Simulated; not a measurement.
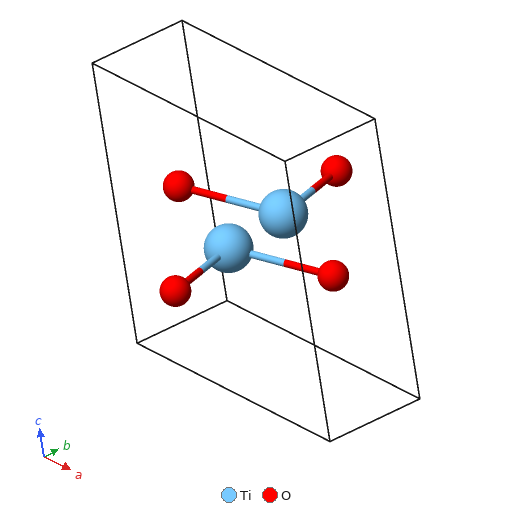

System: TiO₂, space group I4_1/amd (No. 141). The picture shows the cell.

Starting cell:
```xyz
6
Lattice="2.6712 -2.6713 -0.0202 2.6712 2.6713 -0.0202 -2.6353 0.0000 4.8120" Properties=species:S:1:pos:R:3 pbc="T T T"
Ti    2.0123    2.0036    1.1828
Ti    0.6947   -2.0036    3.5889
O    -0.6440   -0.6679    3.1895
O     3.3510    0.6679    1.5823
O     2.0333   -0.6679    3.9883
O     0.6736    0.6679    0.7834
```

How it was computed, with an electronic-structure code: one atom of a crystal moved along a line, all else fixed, by plane-wave density functional theory with PAW datasets, free energies less that of the undisturbed cell; scalar-relativistic. Level: r2SCAN, no spin polarisation.

| setting | value |
| --- | --- |
| wave cutoff | 500 eV |
| k mesh | 6×6×6 |
| occupations | Gaussian |
| smearing width | 0.05 eV |
| k shift | (0, 0, 0) (mesh steps) |
| start | relaxed |
| moved atom | 1 |
| direction | (−0.4436, −0.4379, −0.782) (Cartesian unit vector) |

What does the calculation give for the energy change and force along the direction (sum over moved atoms) against displacement? The displacement takes the values −0.45, −0.15, 0.00, 0.30 Å.

The energy rises on both sides of the starting structure, which is therefore the lowest of these points. The energy change is 1.53 eV/cell at displacement −0.45 Å and 0.74 eV/cell at 0.30 Å; the lowest computed point is at displacement 0.00 Å (0.00 eV/cell), and no other minimum shows. The force along the direction (sum over moved atoms) falls from 8.1 eV/Å at displacement −0.45 Å to −6.1 eV/Å at 0.30 Å, and changes sign near 0.00 Å.

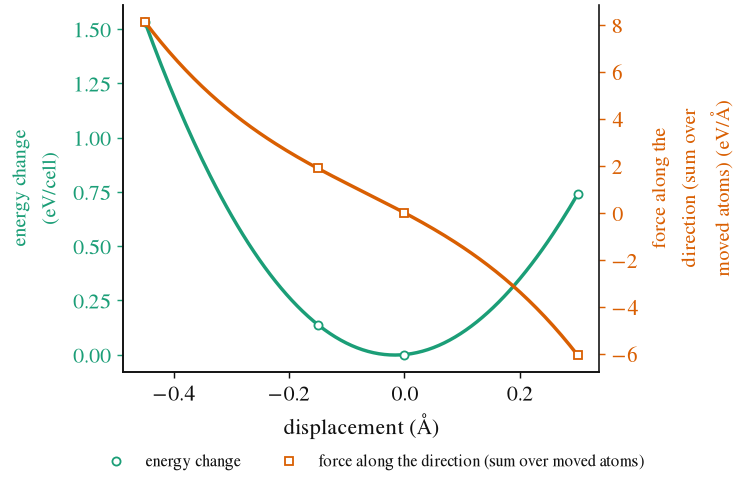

Time and hardware: 4 of the runs behind this (r2SCAN single point; inputs of 6 atoms) took 53 s to 2.1 min of wall time each, on one thread of Intel Xeon at 2.5 GHz (Skylake/Cascade Lake). Launch command: `dft run input.yaml --threads 1 --pin off --max-ram 2560MiB --backend cpu --events-out ev --progress --plain --runs-dir out`. The hosts were shared with other jobs. The program was a development build.
